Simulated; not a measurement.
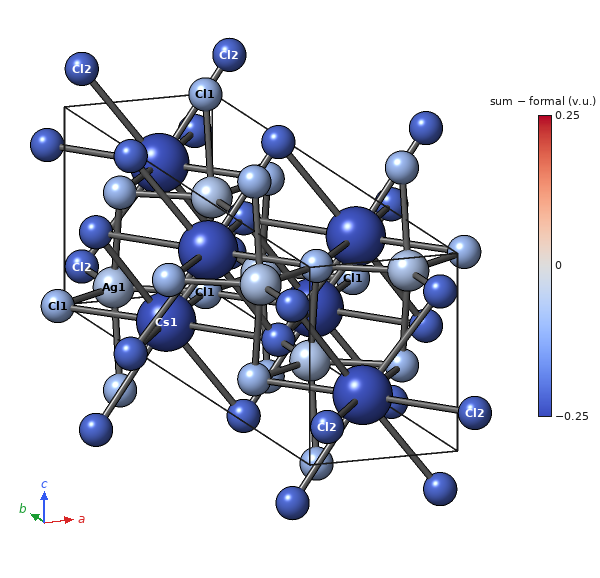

Atoms of CsAgCl2 in space group Cmcm coloured by their computed bond-valence sum less the size of their formal valence (view slightly off an axis).

Bond valence s = exp((R0 − d)/b), R0 fitted to published crystal structures with b = 0.37 Å; R0 in Å: Cs+–Cl 2.781; Ag+–Cl 2.090.

Source of the atomic positions: the end point of a relaxation with the program, DFT, PBE, plane waves, PAW.

```xyz
16
Lattice="4.4746 0.0000 0.0000 0.0000 19.5284 0.0000 0.0000 0.0000 5.7806" Properties=species:S:1:pos:R:3 pbc="T T T"
Cs    0.0000   11.4386    1.4451
Cs    2.2373   17.8540    4.3354
Ag    0.0000   15.6071    1.4451
Ag    2.2373   13.6856    4.3354
Cl    2.2373   14.1872    1.4451
Cl    0.0000   15.1054    4.3354
Cl    0.0000   18.1494    1.4451
Cl    2.2373   11.1433    4.3354
Cs    2.2373    1.6744    1.4451
Cs    0.0000    8.0898    4.3354
Ag    2.2373    5.8428    1.4451
Ag    0.0000    3.9214    4.3354
Cl    0.0000    4.4230    1.4451
Cl    2.2373    5.3412    4.3354
Cl    2.2373    8.3852    1.4451
Cl    0.0000    1.3790    4.3354
```

Site labels: Cs1 at 0.000, 0.586, 0.250; Ag1 at 0.000, 0.799, 0.250; Cl1 at 0.500, 0.726, 0.250; Cl2 at 0.000, 0.929, 0.250.

Q: Give the sums of all sites.

A:
```json
{"site": "Cs1", "x, y, z": "0.000, 0.586, 0.250", "formal valence": "+1", "bond-valence sum": "0.76", "difference": "-0.24"}
{"site": "Ag1", "x, y, z": "0.000, 0.799, 0.250", "formal valence": "+1", "bond-valence sum": "0.94", "difference": "-0.06"}
{"site": "Cl1", "x, y, z": "0.500, 0.726, 0.250", "formal valence": "−1", "bond-valence sum": "0.91", "difference": "-0.09"}
{"site": "Cl2", "x, y, z": "0.000, 0.929, 0.250", "formal valence": "−1", "bond-valence sum": "0.79", "difference": "-0.21"}
```

Q: Is the structure strained by this measure?

A: The global instability index (root mean square of the differences over all atoms) is 0.17 v.u.: moderate strain, common in real structures. Cells relaxed with PBE tend to have slightly long bonds, which would lower such sums; a cell held at other lengths needn't follow.

The PBE relaxation behind this (8 atoms in its input) took 54 s (wall time) on 2 threads of AMD EPYC 7R13 (Zen 3), with a peak memory of 0.88 GiB. Launch command: `dft run input.yaml --threads 2 --pin off --max-ram 18432MiB --backend cpu --events-out ev --progress --plain --runs-dir out`. The host was shared, so the time is rough. The program was a development build.
